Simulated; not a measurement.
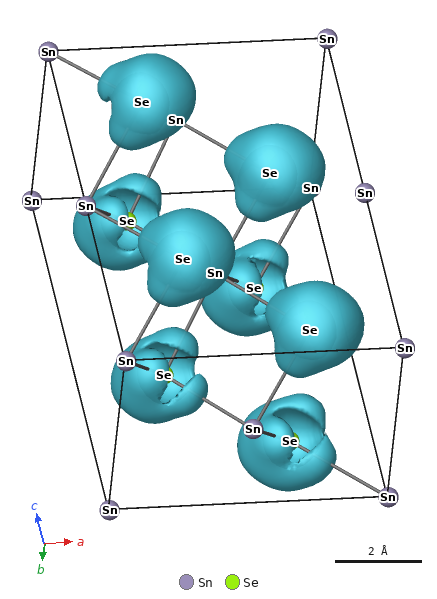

Figure. SnSe$_{2}$. Isosurface of the electron localisation function at 0.75 (cyan), seen at an oblique angle. Core shells and regions of very low density are left out. Sticks mark near contacts.

Space group P1; changed on purpose from its base cell (all atoms moved at random (sigma 0.06 A a component)); not relaxed (largest force 1.8 eV/Å); computed pressure about 3 GPa in this cell.

Level of theory: DFT PBE+D3(BJ), scalar-relativistic, plane waves, PAW.

In a PAW calculation such maps are meaningful between the atoms, not at the nuclei.

Input

```
crystal:
  lattice:
    - [1.9054993908, -3.3004217586, -6.137]
    - [1.9054993908, -3.3004217586, 6.137]
    - [-7.6219975631, 0.0, 0.0]
  atoms:
    - { symbol: Sn, position: [0.5030729921, 0.4921473278, 0.505593608] }
    - { symbol: Sn, position: [0.0067891166, 0.0093844494, 0.4975544655] }
    - { symbol: Sn, position: [0.5113698087, 0.4938916621, 0.002453923] }
    - { symbol: Sn, position: [-0.0070867887, -0.0018419439, -0.0036312041] }
    - { symbol: Se, position: [0.0328080023, 0.2881097647, 0.3392730374] }
    - { symbol: Se, position: [0.5318704116, 0.8009971127, 0.3140041967] }
    - { symbol: Se, position: [0.0447888608, 0.2946365671, 0.8281525231] }
    - { symbol: Se, position: [0.5499335345, 0.7894042525, 0.8543102604] }
    - { symbol: Se, position: [0.9507438623, 0.7062731415, 0.1644164677] }
    - { symbol: Se, position: [0.4735210168, 0.2162673692, 0.169349488] }
    - { symbol: Se, position: [0.9583317587, 0.7114440153, 0.6636736069] }
    - { symbol: Se, position: [0.4438574242, 0.1992862816, 0.6648496274] }
basis:
  ecutwfc: 420
kpoints:
  mp_grid: { grid: [6, 6, 6] }
hamiltonian:
  xc: pbe
  dispersion: d3bj
scf:
  occupations: { method: gaussian, width: 0.05 }
output:
  forces: true
  stress: true
  eigenvalues: true
  write_density: true
  write_potential: true
  elf: true
  volumetric_format: npy
```

Run with:

```sh
dft run input.yaml --threads 2 --pin off --max-ram 5120MiB --backend cpu --events-out ev --progress --plain --runs-dir out
```

Below, planes, directions and counts refer to the conventional cell (a = 7.22 Å, b = 7.22 Å, c = 7.62 Å, α = 105.29°, β = 105.29°, γ = 116.32°).

**What do the ELF domains correspond to?**

At this value the surface marks out eight regions wrapped around Se (the valence shell of each), counted in one cell of 12 atoms. Regions shared between cells count once.

Values along some short contacts:
Sn–Se (2.56 Å): the ELF is about 0.60 at the midpoint. Sn–Se (2.61 Å): the ELF is about 0.60 at the midpoint.

Time and hardware: the PBE+D3(BJ) single point behind this (12 atoms in its input) took 4.2 min of wall time on 2 threads of Arm Neoverse V2, with a peak memory of 2.4 GiB. The host was shared with other jobs. The program was a development build.
